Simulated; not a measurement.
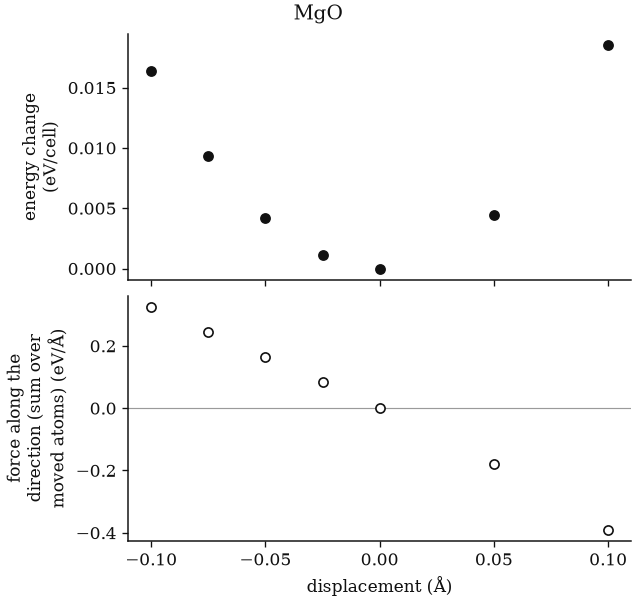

Plotted: energy change and force along the direction (sum over moved atoms) against displacement for MgO, space group P-6m2 (No. 187).

Starting cell:
```yaml
crystal:
  lattice:
    - [2.93772, 0.00000, 0.00000]
    - [-1.46886, 2.54414, 0.00000]
    - [0.00000, 0.00000, 2.67979]
  atoms:
    - { symbol: Mg, position: [0.00000, 0.00000, 0.00000] }
    - { symbol: O, position: [0.33333, 0.66667, 0.50000] }
```

Computed with an electronic-structure code: all atoms of one element of a crystal moved along a line, all else fixed, by plane-wave density functional theory with PAW datasets, free energies less that of the undisturbed cell; scalar-relativistic. Level: PBE, no spin polarisation.

- wave cutoff: 420 eV
- k mesh: 12×12×8
- occupations: Gaussian
- smearing width: 0.05 eV
- k shift: (0, 0, 0) (mesh steps)
- start: relaxed
- moved element: Mg
- direction: (−0.6796, −0.3923, −0.6199) (Cartesian unit vector)

The points at displacement 0.0250 Å, 0.0750 Å and 0.0875 Å are left out of the plot. What values does the calculation give there?

```
displacement (Å)  energy change (eV/cell)  force along the direction (sum over moved atoms) (eV/Å)
          0.0250                   0.0011                                                  -0.0874
          0.0750                   0.0102                                                  -0.2807
          0.0875                   0.0140                                                  -0.3344
```

Run times: 10 of the runs behind this (PBE single point; inputs of 2 atoms) needed 1 to 4.8 s of wall time each (median 3.5 s), on one thread of Intel Xeon 6975P-C (Granite Rapids). Launch command: `dft run input.yaml --threads 1 --pin off --max-ram 2560MiB --backend cpu --events-out ev --progress --plain --runs-dir out`. The hosts were shared with other jobs. The program was a development build.
